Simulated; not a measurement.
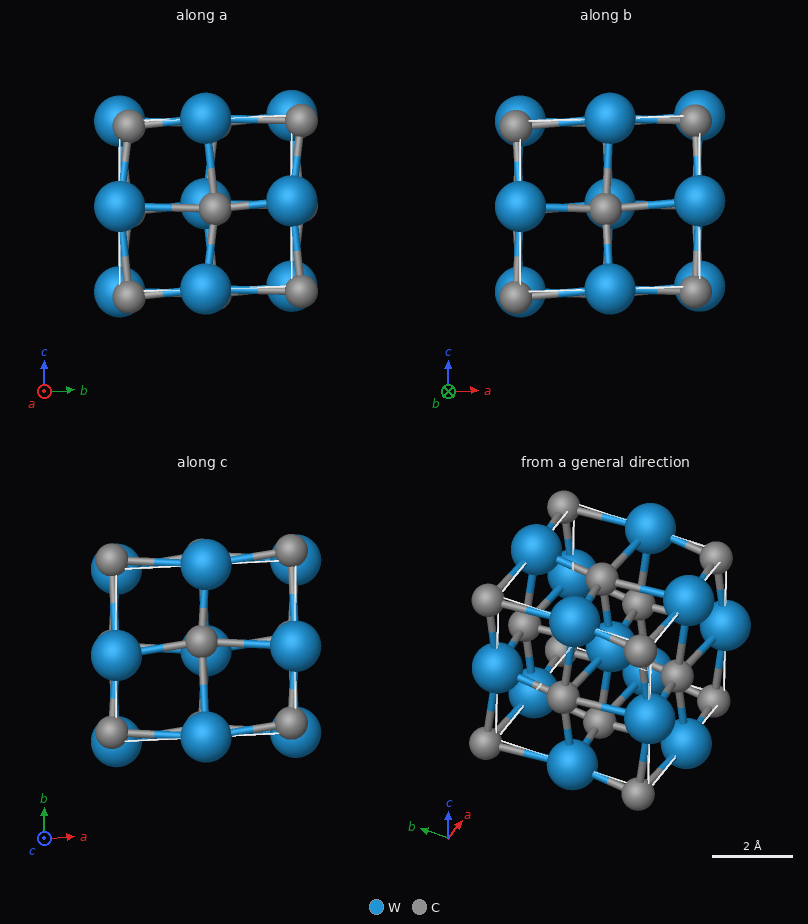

View along the a axis, along the b axis, along the c axis and from a general direction, drawn as a ball-and-stick model. The lines enclose the drawn cell (a repeat of the simulation cell); boundary atoms appear with their images.

Cell dimensions are a = 4.49 Å, b = 4.32 Å, c = 4.27 Å, α = 88.05°, β = 88.09°, γ = 86.98°.

Treated as bonds: C–W up to 2.44 Å (cut-off distances).

Formula?

WC. The cell holds 4 W, 4 C, counting shared atoms by their share.

From which higher-symmetry structure does this one deviate slightly?

It is a distorted form of a face-centred cubic structure, space group Fm-3m (No. 225) within 0.60 Å: rock salt (NaCl type).

The structure comes from a structure listed in the Materials Project. The cell was then strained or its atoms displaced on purpose. The program was used for an electronic-structure calculation on it.

At this level of theory the cell isn't at rest (compressed, at 12 GPa and force components up to 2.5 eV/Å), so its distances can differ from those at equilibrium, the more so the softer the solid.

The PBEsol single point behind this (2 atoms in its input) needed 91 s on one thread (processor not recorded). Launch command: `dft run input.yaml --threads 1 --pin off --max-ram 1331MiB --backend cpu --events-out ev --progress --plain --runs-dir out`. The program was a development build.
